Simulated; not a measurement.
# Calculations on ScAl

Part 1: Relaxation

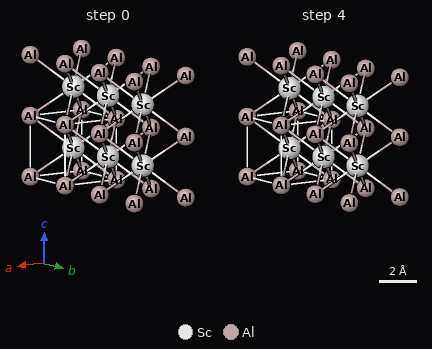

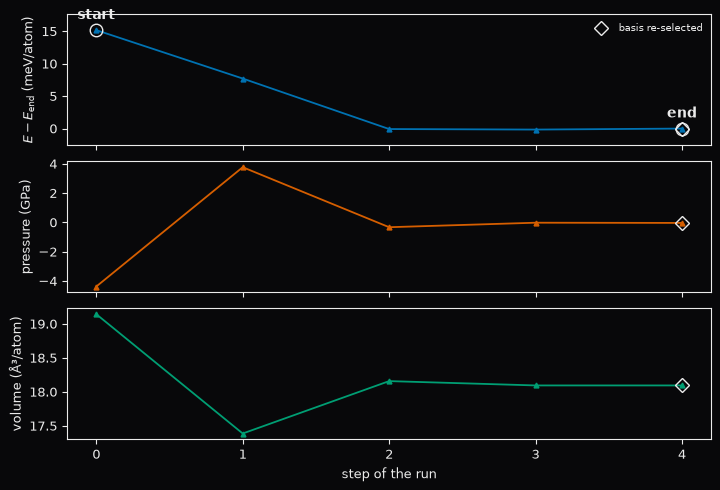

First and last geometry of a relaxation of solid ScAl (set up in Pm-3m), with the history of the run. A ball-and-stick model of the cell of the calculation, repeated 1 × 3 × 2 with one cell outlined, seen from a free direction.

Computed with DFT LDA, scalar-relativistic, plane waves, PAW.

The input:
```yaml
crystal:
  lattice:
    - [3.37034897, 0.0, 0.0]
    - [0.0, 3.37034897, 0.0]
    - [0.0, 0.0, 3.37034897]
  atoms:
    - { symbol: Sc, position: [0.5, 0.5, 0.5] }
    - { symbol: Al, position: [0.0, 0.0, 0.0] }
basis:
  ecutwfc: 420
kpoints:
  mp_grid: { grid: [12, 12, 12] }
hamiltonian:
  xc: lda
scf:
  occupations: { method: gaussian, width: 0.1 }
output:
  forces: true
  stress: true
  eigenvalues: true
  write_density: true
  write_potential: true
  elf: true
  volumetric_format: npy
relax:
  adjacent_minimum: "off"
  f_tol: 0.005
  max_steps: 80
  cell: { stress_tol: 0.05 }
```

Launched with:
```bash
dft run input.yaml --threads 1 --pin off --max-ram 3072MiB --backend cpu --events-out ev --progress --plain --runs-dir out
```

**What do the curves and the structures tell?**

It converged. Over 3 accepted moves (4 points after the start) the energy falls by 15.2 meV per atom. All forces vanish by symmetry, so only the cell relaxes. The pressure goes from −4.37 to −0.03 GPa. The SCF was repeated once at an unchanged geometry on a basis and grid sized afresh for the cell, which shifted the energy by 0.2 meV per atom at most. The atoms keep their places relative to the cell (all moves are under 0.005 Å). Cell: a = b = c 3.370 → 3.308 Å (−1.9 %). Volume −5.5 %. Near-neighbour distances that change, for instance: Sc1–Sc1 3.370 → 3.308 Å, Sc1–Al2 2.919 → 2.865 Å. The space group stays Pm-3m (No. 221). Cost: 15 s on 1 thread of AMD EPYC (Zen 3) (shared host), peak memory 0.36 GiB.

Part 2: Relaxation

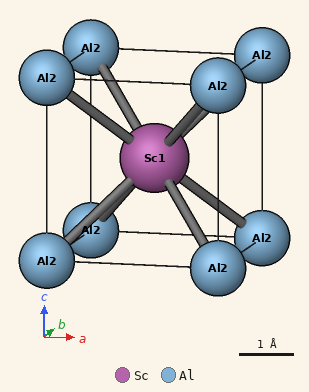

This is the input geometry for a relaxation of solid ScAl (set up in P4/mmm). The picture is a ball-and-stick view of the cell of the calculation, seen slightly off an axis.

Case: uniaxial strain along c of +4.0 %; a, b and atoms relaxed.

Theory: DFT r2SCAN, scalar-relativistic, plane waves, PAW.

Input
```yaml
crystal:
  lattice:
    - [3.3354041738, 0.0, 0.0]
    - [0.0, 3.3354041738, 0.0]
    - [0.0, 0.0, 3.5038589301]
  atoms:
    - { symbol: Sc, position: [0.5, 0.5, 0.5] }
    - { symbol: Al, position: [0.0, 0.0, 0.0] }
basis:
  ecutwfc: 500
kpoints:
  mp_grid: { grid: [16, 16, 16] }
hamiltonian:
  xc: r2scan
scf:
  occupations: { method: gaussian, width: 0.1 }
output:
  forces: true
  stress: true
  eigenvalues: true
  write_density: true
  write_potential: true
  elf: true
  volumetric_format: npy
relax:
  adjacent_minimum: "off"
  f_tol: 0.008
  max_steps: 40
  cell: { stress_tol: 0.015, fix: [c, angles] }
```

Command:
```bash
dft run input.yaml --threads 1 --pin off --max-ram 2560MiB --backend cpu --events-out ev --progress --plain --runs-dir out
```

Where does the relaxation end?

The atoms keep their places relative to the cell (all moves are under 0.005 Å). The drawn cell changes as follows: a = b 3.335 → 3.314 Å (−0.7 %), c unchanged at 3.504 Å; the volume changes by −1.3 %. Some distances before and after: Sc1–Sc1 3.335 → 3.314 Å, Sc1–Al2 2.938 → 2.926 Å. The space group stays P4/mmm (No. 123). After 2 accepted moves (3 points after the start) the energy has fallen by 0.9 meV per atom. All forces vanish by symmetry, so only the cell relaxes. The pressure goes from −1.38 to −0.34 GPa. At 1 point the geometry stayed and the basis and grid were re-selected for the new cell (energy shift of 0.1 meV per atom at most each time).

Part 3: A change

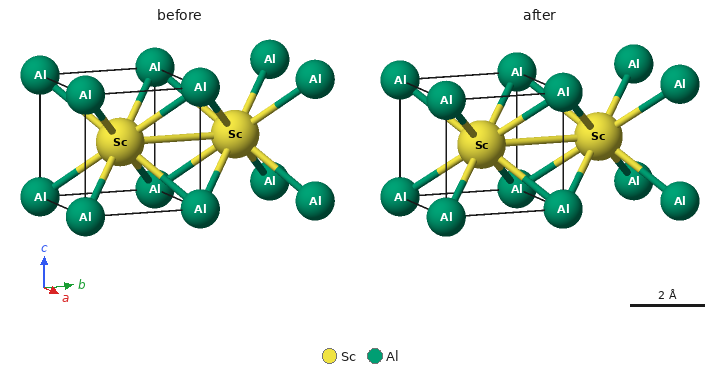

Left: crystalline ScAl (set up in Pm-3m). Right: the same structure after one change, at the same scale. The picture is a ball-and-stick view of the cell of the calculation, repeated 1 × 2 × 1 with one cell outlined, seen slightly off an axis.

All numbers below come from an electronic-structure code, DFT r2SCAN, scalar-relativistic, plane waves, PAW. Set-up: plane-wave cutoff 500 eV; k-point mesh 16 × 16 × 16; occupations gaussian; smearing width 0.1 eV; no spin polarisation.

What distinguishes the right structure from the left one?

Answer. Uniaxial strain along c, −4.0 %, is applied. The a and b axes and the atoms are relaxed.

How do the computed properties respond?

Answer. The drawn cell changes as follows: a = b 3.369 → 3.428 Å (+1.7 %), c 3.369 → 3.234 Å (−4.0 %); the volume changes by −0.6 %. No atom moves by more than 0.005 Å relative to the cell. Among the bonded contacts that change: Sc–Sc 3.369 → 3.234 to 3.428 Å, Al–Sc 2.918 → 2.914 Å. The space group (tolerance 0.01 Å) goes from Pm-3m (No. 221) to P4/mmm (No. 123). The energy rises by 5.0 meV per atom. Pressure: 0.1 GPa before, 0.7 GPa after. The principal stresses (compression positive) are 2.1 GPa along c and none across it.

Part 4: Series

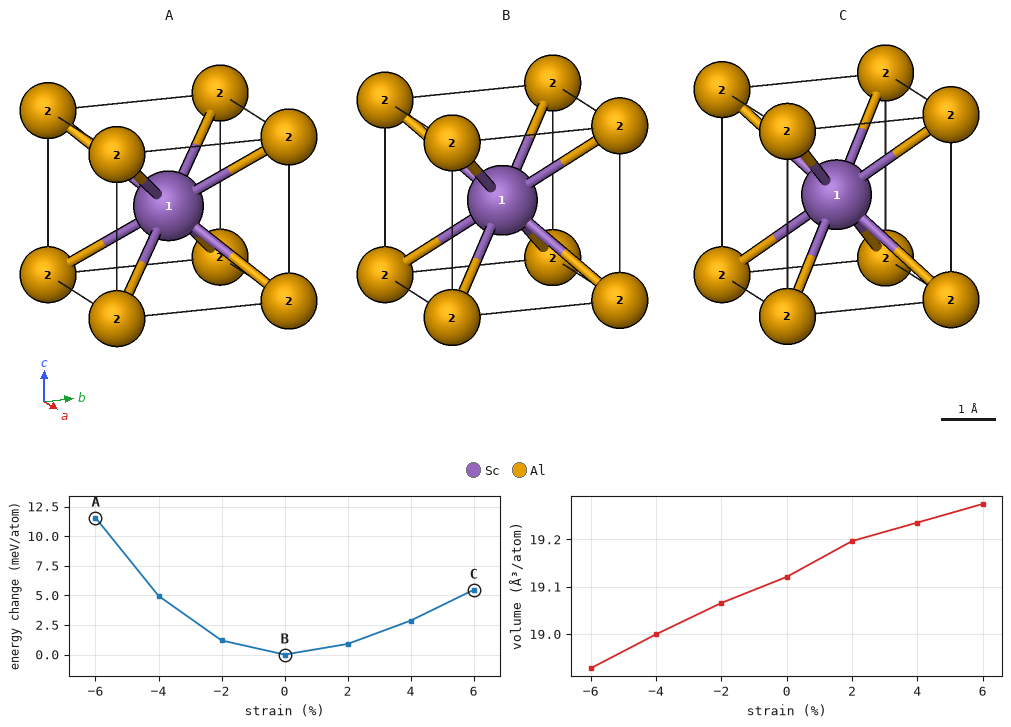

Members of a series of calculations on a crystal of ScAl (set up in Pm-3m), marked on the first curve. Style: ball-and-stick. Shown: the cell of the calculation, slightly off an axis.

Level of theory: DFT r2SCAN, scalar-relativistic, plane waves, PAW. (plane-wave cutoff 500 eV; k-point mesh 16 × 16 × 16; occupations gaussian; smearing width 0.1 eV; no spin polarisation)

### Which kind of strain is it, and how does the structure respond?

Uniaxial strain along c; a, b and atoms relaxed. A (strain −6.0 %): energy change 11.6 meV/atom, volume 18.93 Å³ per atom. B (strain 0.0 %): energy change 0.0 meV/atom, volume 19.12 Å³ per atom. C (strain 6.0 %): energy change 5.5 meV/atom, volume 19.28 Å³ per atom. The rest compares A with C. The drawn cell changes as follows: a = b 3.457 → 3.286 Å (−5.0 %), c 3.167 → 3.571 Å (+12.8 %); the volume changes by +1.8 %. Near-neighbour distances before and after: Sc–Sc 3.167 → 3.571 Å, Sc–Sc 3.457 → 3.286 Å, Al–Sc 2.913 → 2.930 Å.

Part 5: Scan

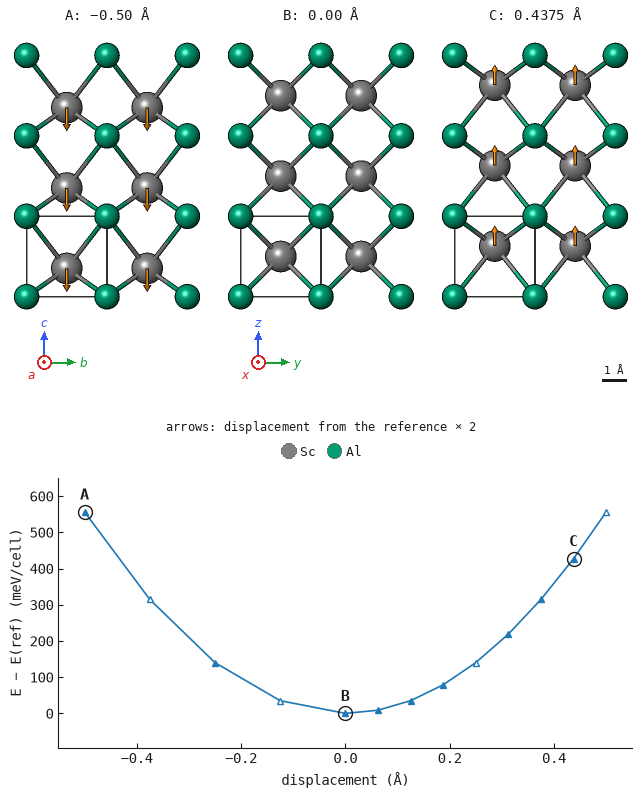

A crystal of ScAl (Pm-3m): the whole Sc sublattice is shifted rigidly, along Cartesian [0 0 1], all else fixed. The lettered frames are marked on the plot. Hollow markers are points alike by symmetry, not computed again. The picture is a ball-and-stick view of the cell of the calculation, repeated 2 × 2 × 3 with one cell outlined, seen along the a axis. Orange arrows: displacements from the reference.

Theory: DFT LDA, scalar-relativistic, plane waves, PAW. Settings: plane-wave cutoff 420 eV; k-point mesh 14 × 14 × 14; occupations fermi dirac; smearing width 0.02 eV; no spin polarisation. Energies (free energies at the smearing named) are counted from the cell as listed in its source, which wasn't relaxed.

### What does the scan show?

The lowest computed point lies at the displacement 0.00 Å (0 meV/cell). The end points stand at 556 meV/cell (−0.50 Å) and 556 meV/cell (0.50 Å). The curvature at zero is about 4.5 eV/Å² per cell. The well is symmetric. At the highest point the shortest interatomic distance is 2.66 Å, against 2.92 Å in the reference. The distortion takes the space group from Pm-3m to P4mm.
